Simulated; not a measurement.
# Geometry relaxation, with input and output: CoSi$_{2}$ (part 1 of 2)

The run: geometry relaxation of CoSi$_{2}$ (slab, 6 atoms in the cell). Method and program: DFT PBE+D3(BJ), scalar-relativistic, plane waves, PAW, PAW set soft_1, no spin polarisation.

The structure derives from an entry of the Crystallography Open Database. The input holds or restrains some coordinates. Figures and captions count atoms from 1; the log counts them from 0 in places.

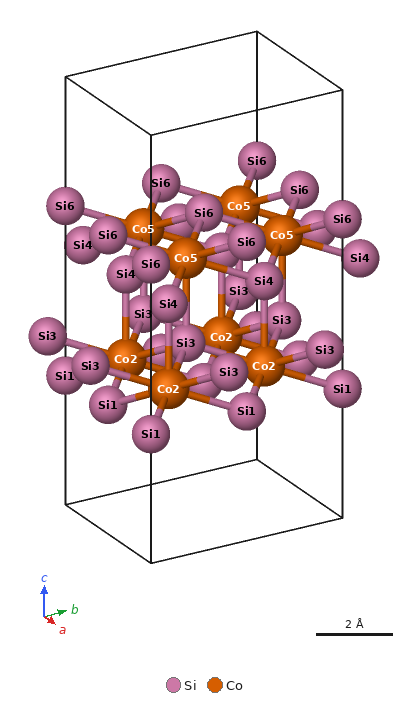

Figure 1. The structure as given in the input (ball-and-stick view of the 2 × 2 repeat of the cell, with the vacuum cut short, seen slightly off an axis; bonded neighbours outside the cell are drawn too; atoms are numbered from 1 in the order of the input). An atom can appear more than once, as a periodic image. Near neighbours in the periodic cell (some may lie outside the picture): Si has 3 Co at 2.30 Å; Co has 7 Si at 2.30 Å; Si has 4 Co at 2.30 Å.

Summary:

- outcome: converged under the restraints of the input
- electrons treated: 50
- free energy: −12797.9755 eV
- work function, top face: 5.05 eV
- work function, bottom face: 4.93 eV
- Fermi energy: 1.039 eV
- gap on the k-point mesh: none (metallic)
- final volume: 226.56 Å³
- work function (upper face): 5.05 eV
- largest force (length of the vector) at the end, held atoms and coordinates included: 0.639 eV/Å
- hardware: 1 thread of Arm Neoverse V2, 24 GiB of memory available, shared host
- wall time: 31 s
- peak memory: 0.41 GiB

Notes:

The run has no spin polarisation, so a magnetic state may lie lower.

Input:
```yaml
crystal:
  lattice:
    - [3.7509472838, 0.0, 0.0]
    - [-1.8754736419, 3.2484156361, 0.0]
    - [0.0, 0.0, 18.5939534487]
  atoms:
    - { symbol: Si, position: [0.0, 0.0, 0.376466469] }
    - { symbol: Co, position: [0.6666666667, 0.3333333333, 0.4176443127] }
    - { symbol: Si, position: [0.3333333333, 0.6666666667, 0.4588221563] }
    - { symbol: Si, position: [0.6666666667, 0.3333333333, 0.5411778437] }
    - { symbol: Co, position: [0.3333333333, 0.6666666667, 0.5823556873] }
    - { symbol: Si, position: [0.0, 0.0, 0.623533531] }
basis:
  ecutwfc: 420
kpoints:
  mp_grid: { grid: [9, 9, 1] }
hamiltonian:
  xc: pbe
  pseudopotentials: { kind: paw, paw: { folder: soft_1 } }
  dispersion: d3bj
scf:
  occupations: { method: gaussian, width: 0.1 }
output:
  forces: true
  eigenvalues: true
relax:
  adjacent_minimum: "off"
  f_tol: 0.03
  max_steps: 50
  constraints: [{ sites: [0, 1, 2] }]
efield:
  axis: 3
  dipole_correction: true
  ramp_width: 0.04
```

Command:
```bash
dft run input.yaml --threads 1 --pin off --max-ram 3072MiB --backend cpu --events-out ev --progress --plain --runs-dir out
```

The program's output:
```
Engine: dft, aarch64-unknown-linux-gnu
Pseudopotentials: kind: paw
Pseudopotential: Si, paw, valence charge 4, recommended cutoff 420 eV (normal), [file]
Pseudopotential: Co, paw, valence charge 17, recommended cutoff 420 eV (normal), [file]
Functional definition: PBE
  parameter kappa = 0.804
  parameter beta = 0.06672455060314922
  exchange = pbe_x(kappa = kappa, mu = beta*pi^2/3)
  correlation = pbe_c(beta = beta)
Crystal: 6 atoms, lattice volume = 226.561 Å³
Basis set: ecut = 420 eV, 4443 PW (Γ), exchange–correlation on 54×54×250 points (8 copies of the dense FFT grid, shifted against one another)
Bands: 31, of which v1, the nominal top of the filled ones, is band 25 counted from 1 (24 counted from 0)
Symmetry: 6 space group operations
k-points: 12 of 81 (time reversal used)
Non-local potential: Si, projectors of the file, l = 0: 2, l = 1: 2, l = 2: 1
Non-local potential: Co, projectors of the file, l = 0: 3, l = 1: 2, l = 2: 3, l = 3: 1
PAW form: soft (Blöchl's): semilocal exchange-correlation on the pseudo side does not see the compensation charge
PAW one-centre angular grid: Si, 110 points (default); XC on 64 Gauss nodes
PAW one-centre angular grid: Co, 590 points (default); XC on 64 Gauss nodes
Initial density: superposition of atomic densities (neutral atoms: chi_scale 0, normalization atom)
Initial wavefunctions: pseudopotential atomic-orbital guess
Functional: x = pbe(κ = 0.804, μ = 0.2195149727645171), c = pbe(β = 0.06672455060314922)
SCF iter   1: F=—  HF=-12802.267467 eV  |F-HF|=—  |Δ(HF+E_count)|=         —  Δρ=1.07e-1  dr2=3.49e1  ethr=3.10e-3  p=-0.000 e·Å  D=-1.06e-14 V/Å  ΔV_dip=0.00 eV  dr2_dipole=3.90e-7  V_vac-E_F(+/−)=8.48/8.48 eV  ⟨swp⟩=10.2  Hψ=2228  notcnv=0
efield: sawtooth ramp at fractional position 0.9800 (placed from the atoms, in the widest stretch of the axis that holds none; the zero of the levels goes with the place), width 0.0400; the density the first Hamiltonian is built on has a dipole p = -0.000 e·Å; the dipole correction subtracts the counter field D = -1.06e-14 V/Å, which shifts the + side's vacuum level by +0.00 eV against the − side's; the planar-averaged density in the ramp window peaks in size at 7.7e-7 e/Å³
preconditioner: auto → LDOS  [metal: Δε(μ)=0.121 eV  Ē_g=7.042 eV  σ=0.100 eV  W_gap=0.48  n_scr=42 (ndim 8)  ℏωp=14.4 eV  f_vac=0.551  D(μ)=4.23/eV (n_scr^D=10)  β→1.0]
SCF iter   2: F=—  HF=-12801.179202 eV  |F-HF|=—  |Δ(HF+E_count)|=    1.09e0  Δρ=1.61e-1  dr2=3.93e1  ethr=3.10e-3  p=0.000 e·Å  D=5.83e-5 V/Å  ΔV_dip=-0.00 eV  dr2_dipole=3.80e-5  V_vac-E_F(+/−)=4.68/4.68 eV  ⟨swp⟩=4.8  Hψ=1072  notcnv=0  defer=15
SCF iter   3: F=—  HF=-12797.944853 eV  |F-HF|=—  |Δ(HF+E_count)|=    3.23e0  Δρ=2.17e-2  dr2=6.73e-1  ethr=3.10e-3  p=0.000 e·Å  D=2.36e-5 V/Å  ΔV_dip=-0.00 eV  dr2_dipole=3.04e-6  V_vac-E_F(+/−)=5.54/5.54 eV  ⟨swp⟩=3.6  Hψ=921  notcnv=0  defer=15
SCF iter   4: F=—  HF=-12797.942917 eV  |F-HF|=—  |Δ(HF+E_count)|=   1.94e-3  Δρ=6.42e-3  dr2=8.15e-2  ethr=1.35e-3  p=0.000 e·Å  D=2.17e-6 V/Å  ΔV_dip=-0.00 eV  dr2_dipole=1.75e-6  V_vac-E_F(+/−)=5.21/5.21 eV  ⟨swp⟩=2.3  Hψ=664  notcnv=0  defer=15
SCF iter   5: F=—  HF=-12797.952608 eV  |F-HF|=—  |Δ(HF+E_count)|=   9.69e-3  Δρ=3.91e-3  dr2=2.93e-2  ethr=1.63e-4  p=-0.000 e·Å  D=-7.73e-6 V/Å  ΔV_dip=0.00 eV  dr2_dipole=1.22e-6  V_vac-E_F(+/−)=4.99/4.99 eV  ⟨swp⟩=2.2  Hψ=537  notcnv=0  defer=15
SCF iter   6: F=—  HF=-12797.951685 eV  |F-HF|=—  |Δ(HF+E_count)|=   9.23e-4  Δρ=5.27e-4  dr2=6.73e-4  ethr=5.86e-5  p=-0.000 e·Å  D=-1.56e-6 V/Å  ΔV_dip=0.00 eV  dr2_dipole=6.05e-8  V_vac-E_F(+/−)=4.98/4.98 eV  ⟨swp⟩=2.1  Hψ=501  notcnv=0  defer=15
SCF iter   7: F=—  HF=-12797.951709 eV  |F-HF|=—  |Δ(HF+E_count)|=   2.31e-5  Δρ=2.50e-4  dr2=1.07e-4  ethr=1.35e-6  p=-0.000 e·Å  D=-6.85e-6 V/Å  ΔV_dip=0.00 eV  dr2_dipole=1.39e-6  V_vac-E_F(+/−)=4.95/4.95 eV  ⟨swp⟩=2.3  Hψ=649  notcnv=0  defer=15
SCF iter   8: F=—  HF=-12797.951703 eV  |F-HF|=—  |Δ(HF+E_count)|=   5.78e-6  Δρ=1.06e-4  dr2=2.05e-5  ethr=4.50e-8  p=0.000 e·Å  D=3.34e-6 V/Å  ΔV_dip=-0.00 eV  dr2_dipole=3.98e-7  V_vac-E_F(+/−)=4.95/4.95 eV  ⟨swp⟩=14.9  Hψ=2477  notcnv=0
SCF iter   9: F=-12797.951703 eV  HF=-12797.951703 eV  |F-HF|=3.16e-7  |Δ(HF+E_count)|=   2.88e-7  Δρ=2.02e-5  dr2=1.35e-6  ethr=4.10e-8  p=-0.000 e·Å  D=-1.06e-6 V/Å  ΔV_dip=0.00 eV  dr2_dipole=4.95e-9  V_vac-E_F(+/−)=4.95/4.95 eV  ⟨swp⟩=6.6  Hψ=1495  notcnv=0
SCF 1 converged in 9 iterations: F = -12797.951703 eV  dr2 = 1.35e-6
  greatest PAW one-centre occupation: 1.000 electrons in one spin orbital (limit 2), on the Co atom at site 4 (counted from 0), in its partial waves of l = 1
relax step   1: F+E_penalty+E_count = -12797.95170276 eV  Δ(F+E_penalty+E_count) = +0.000e0 eV  max|allowed force component| = 5.793e-1 eV/Å  Δτ_max = 0.0000 Å  (9 SCF iters, dr2 threshold 2.25e-5 eV, accepted)
Initial density: handed on by an earlier stage of this run
Initial wavefunctions: those handed on with the density
iter 1 solved again at ethr=1.49e-5 eV; its pass at ethr=3.10e-3 eV (dr2=7.44e-3 eV) is discarded
SCF iter   1: F=—  HF=-12797.969566 eV  |F-HF|=—  |Δ(HF+E_count)|=         —  Δρ=9.64e-4  dr2=7.85e-3  ethr=1.49e-5  p=-0.000 e·Å  D=-1.07e-6 V/Å  ΔV_dip=0.00 eV  dr2_dipole=2.63e-3  V_vac-E_F(+/−)=4.96/4.96 eV  ⟨swp⟩=2.0  Hψ=1265  notcnv=0  defer=15
efield: sawtooth ramp at fractional position 0.9800 (handed on by an earlier solve), width 0.0400; the density the first Hamiltonian is built on has a dipole p = -0.000 e·Å; the dipole correction subtracts the counter field D = -1.07e-6 V/Å, which shifts the + side's vacuum level by +0.00 eV against the − side's; the planar-averaged density in the ramp window peaks in size at 7.6e-7 e/Å³
preconditioner: auto → LDOS  [metal: Δε(μ)=0.014 eV  Ē_g=6.313 eV  σ=0.100 eV  W_gap=0.08  n_scr=42 (ndim 8)  ℏωp=14.4 eV  f_vac=0.568  D(μ)=4.39/eV (n_scr^D=10)  β→1.0]
SCF iter   2: F=—  HF=-12797.969026 eV  |F-HF|=—  |Δ(HF+E_count)|=   5.41e-4  Δρ=3.18e-4  dr2=4.53e-4  ethr=1.49e-5  p=-0.004 e·Å  D=-2.88e-3 V/Å  ΔV_dip=0.05 eV  dr2_dipole=9.36e-5  V_vac-E_F(+/−)=4.99/4.94 eV  ⟨swp⟩=1.9  Hψ=481  notcnv=0  defer=15
SCF iter   3: F=—  HF=-12797.969102 eV  |F-HF|=—  |Δ(HF+E_count)|=   7.63e-5  Δρ=4.99e-4  dr2=4.51e-4  ethr=9.05e-7  p=-0.004 e·Å  D=-3.40e-3 V/Å  ΔV_dip=0.06 eV  dr2_dipole=2.51e-5  V_vac-E_F(+/−)=5.00/4.94 eV  ⟨swp⟩=2.6  Hψ=719  notcnv=0  defer=15
SCF iter   4: F=—  HF=-12797.969051 eV  |F-HF|=—  |Δ(HF+E_count)|=   5.10e-5  Δρ=1.37e-4  dr2=2.59e-5  ethr=9.02e-7  p=-0.004 e·Å  D=-3.52e-3 V/Å  ΔV_dip=0.07 eV  dr2_dipole=1.22e-7  V_vac-E_F(+/−)=5.00/4.94 eV  ⟨swp⟩=2.0  Hψ=479  notcnv=0  defer=15
SCF iter   5: F=-12797.969065 eV  HF=-12797.969063 eV  |F-HF|=1.99e-6  |Δ(HF+E_count)|=   1.22e-5  Δρ=1.94e-5  dr2=1.41e-6  ethr=4.19e-8  p=-0.004 e·Å  D=-3.54e-3 V/Å  ΔV_dip=0.07 eV  dr2_dipole=2.05e-7  V_vac-E_F(+/−)=5.00/4.94 eV  ⟨swp⟩=13.5  Hψ=1940  notcnv=0
SCF 2 converged in 5 iterations: F = -12797.969065 eV  dr2 = 1.41e-6
relax step   2: F+E_penalty+E_count = -12797.96906512 eV  Δ(F+E_penalty+E_count) = -1.736e-2 eV  max|allowed force component| = 3.058e-1 eV/Å  Δτ_max = 0.0374 Å  (5 SCF iters, dr2 threshold 2.10e-5 eV, accepted)
SCF iter   1: F=—  HF=-12797.976180 eV  |F-HF|=—  |Δ(HF+E_count)|=         —  Δρ=8.38e-4  dr2=3.81e-3  ethr=1.41e-4  p=-0.004 e·Å  D=-3.54e-3 V/Å  ΔV_dip=0.07 eV  dr2_dipole=1.12e-3  V_vac-E_F(+/−)=5.01/4.94 eV  ⟨swp⟩=2.4  Hψ=836  notcnv=0  defer=15
efield: sawtooth ramp at fractional position 0.9800 (handed on by an earlier solve), width 0.0400; the density the first Hamiltonian is built on has a dipole p = -0.004 e·Å; the dipole correction subtracts the counter field D = -3.54e-3 V/Å, which shifts the + side's vacuum level by +0.07 eV against the − side's; the planar-averaged density in the ramp window peaks in size at 6.4e-7 e/Å³
preconditioner: auto → LDOS  [metal: Δε(μ)=0.053 eV  Ē_g=6.335 eV  σ=0.100 eV  W_gap=0.29  n_scr=42 (ndim 8)  ℏωp=14.4 eV  f_vac=0.569  D(μ)=4.22/eV (n_scr^D=10)  β→1.0]
SCF iter   2: F=—  HF=-12797.975548 eV  |F-HF|=—  |Δ(HF+E_count)|=   6.32e-4  Δρ=3.85e-4  dr2=3.55e-4  ethr=7.63e-6  p=-0.008 e·Å  D=-6.07e-3 V/Å  ΔV_dip=0.11 eV  dr2_dipole=1.06e-5  V_vac-E_F(+/−)=5.04/4.93 eV  ⟨swp⟩=2.2  Hψ=698  notcnv=0  defer=15
SCF iter   3: F=—  HF=-12797.975503 eV  |F-HF|=—  |Δ(HF+E_count)|=   4.44e-5  Δρ=4.83e-4  dr2=4.54e-4  ethr=7.11e-7  p=-0.008 e·Å  D=-6.23e-3 V/Å  ΔV_dip=0.12 eV  dr2_dipole=3.62e-5  V_vac-E_F(+/−)=5.05/4.93 eV  ⟨swp⟩=2.3  Hψ=639  notcnv=0  defer=15
SCF iter   4: F=—  HF=-12797.975465 eV  |F-HF|=—  |Δ(HF+E_count)|=   3.84e-5  Δρ=1.40e-4  dr2=3.02e-5  ethr=7.11e-7  p=-0.008 e·Å  D=-6.42e-3 V/Å  ΔV_dip=0.12 eV  dr2_dipole=1.95e-7  V_vac-E_F(+/−)=5.05/4.93 eV  ⟨swp⟩=2.2  Hψ=536  notcnv=0  defer=15
SCF iter   5: F=-12797.975470 eV  HF=-12797.975472 eV  |F-HF|=1.46e-6  |Δ(HF+E_count)|=   6.68e-6  Δρ=2.87e-5  dr2=2.53e-6  ethr=1.17e-8  p=-0.008 e·Å  D=-6.49e-3 V/Å  ΔV_dip=0.12 eV  dr2_dipole=2.72e-7  V_vac-E_F(+/−)=5.05/4.93 eV  ⟨swp⟩=12.6  Hψ=2274  notcnv=0
SCF 3 converged in 5 iterations: F = -12797.975470 eV  dr2 = 2.53e-6
relax step   3: F+E_penalty+E_count = -12797.97547016 eV  Δ(F+E_penalty+E_count) = -6.405e-3 eV  max|allowed force component| = 2.632e-2 eV/Å  Δτ_max = 0.0331 Å  (5 SCF iters, dr2 threshold 5.84e-6 eV, accepted)
iter 1 solved again at ethr=5.12e-9 eV; its pass at ethr=3.10e-3 eV (dr2=2.56e-6 eV) is discarded
```
